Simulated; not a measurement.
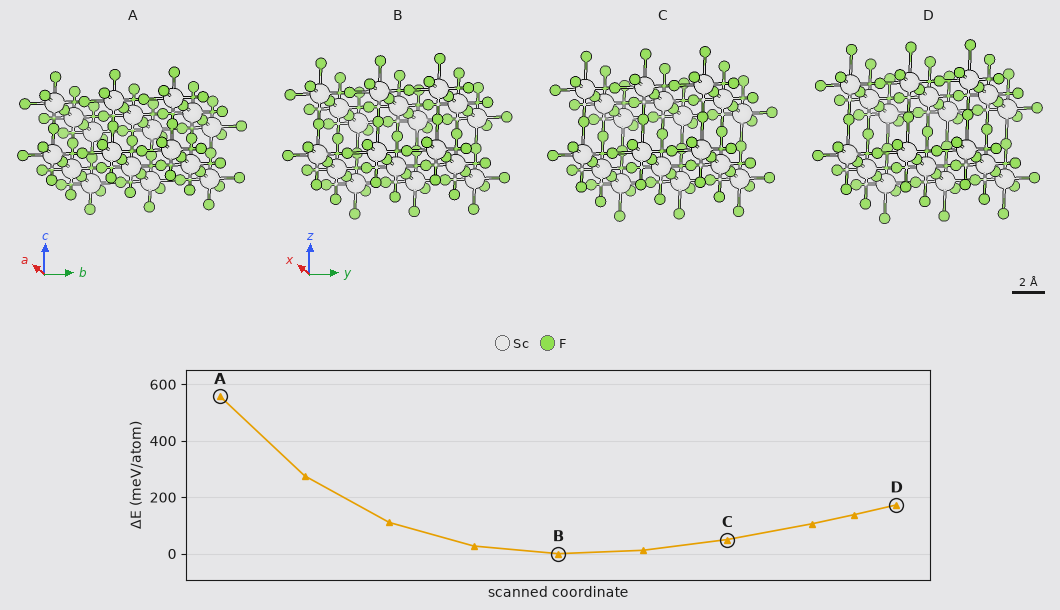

A scan of a crystal of ScF3 (Pm-3m) along one coordinate. x, y and z are the Cartesian axes of the input. Style: ball-and-stick. Shown: the cell of the calculation, repeated 2 × 2 × 1 with one cell outlined, along the a axis, with a slight tilt.

Theory: DFT r2SCAN, scalar-relativistic, plane waves, PAW. (plane-wave cutoff 500 eV; k-point mesh 6 × 6 × 6; occupations gaussian; smearing width 0.05 eV; no spin polarisation). Energies (free energies at the smearing named) are counted from the cell as listed in its source, which wasn't relaxed.

Q: Which coordinate changes from frame to frame?

A: The cell is strained along z alone, with the atoms kept at their fractional coordinates. In the frames the strain is −0.15 (A), 0.00 (B), 0.075 (C), 0.15 (D). The lowest computed point lies at the strain 0.00 (0 meV/atom). The unrelaxed reference is under a pressure of 1.4 GPa, which tilts the curve. The distortion takes the space group from Pm-3m to P4/mmm. At the strain −0.15 the cell of the drawing goes c 4.012 → 3.411 Å.

Run times: 10 of the runs behind this (r2SCAN single point; inputs of 4 atoms) took 4.2 to 15 s of wall time each (median 14 s), on one thread of Arm Neoverse N1 or Arm Neoverse V1. The hosts were shared, and the program was a development build.
